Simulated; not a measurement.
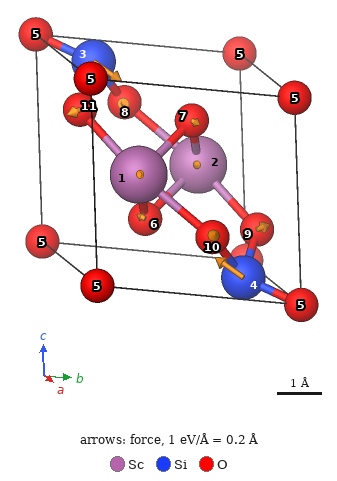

Starting geometry of solid Sc₂Si₂O₇ (built on the measured structure type) with the computed forces as orange arrows. Style: ball-and-stick. Shown: the cell of the calculation, slightly off an axis.

Theory: DFT, PBE, plane waves, PAW. (plane-wave cutoff 420 eV; k-point mesh 4 × 4 × 6; occupations fermi dirac; smearing width 0.02 eV; no spin polarisation; cell and atoms relaxed; force threshold 0.005 eV/Å)

Is this structure relaxed? If not, where do the atoms go?

It isn't relaxed: the largest force vector, on Si atoms, is 4.26 eV/Å. The final displacements follow the starting forces only in part (cosine between the two patterns 0.69). Over 6 accepted moves (7 points after the start) the energy falls by 89.5 meV per atom. The largest force component goes from 4 to 0.0018 eV/Å. Pressure: 1.91 GPa at the start and −0.01 GPa at the end. At 1 point the geometry stayed and the basis and grid were re-selected for the new cell (energy shift of 0.1 meV per atom at most each time). The largest moves relative to the cell, 0.14 Å, are those of Si3 and Si4. Si3 goes along −c. By element the largest moves are Si 0.14 Å, O 0.14 Å, Sc 0.09 Å. Cell: a = b 5.400 → 5.397 Å (−0.1 %), c 4.740 → 4.734 Å (−0.1 %), α 97.9° → 97.8°, β 97.9° → 97.8°. Volume −0.2 %. Some distances before and after: Sc1–Sc2 3.432 → 3.254 Å, Sc1–O8 2.175 → 2.096 Å, Si3–O5 1.554 → 1.623 Å, Sc1–Sc2 (another image) 3.390 → 3.435 Å. Bond angles that change, for instance: Sc1–O10–Si4 129.7° → 119.6°, O5–Si4–O7 111.4° → 103.2°, O10–Sc1–O11 157.6° → 165.7°. The space group stays C2/m (No. 12).

Cost: the PBE relaxation behind this (11 atoms in its input) took 32 s of wall time on 4 threads of Arm Neoverse V1, with a peak memory of 0.58 GiB. Launch command: `dft run input.yaml --threads 4 --pin off --max-ram 7372MiB --backend cpu --events-out ev --progress --plain --runs-dir out`. The host was shared, and the program was a development build.
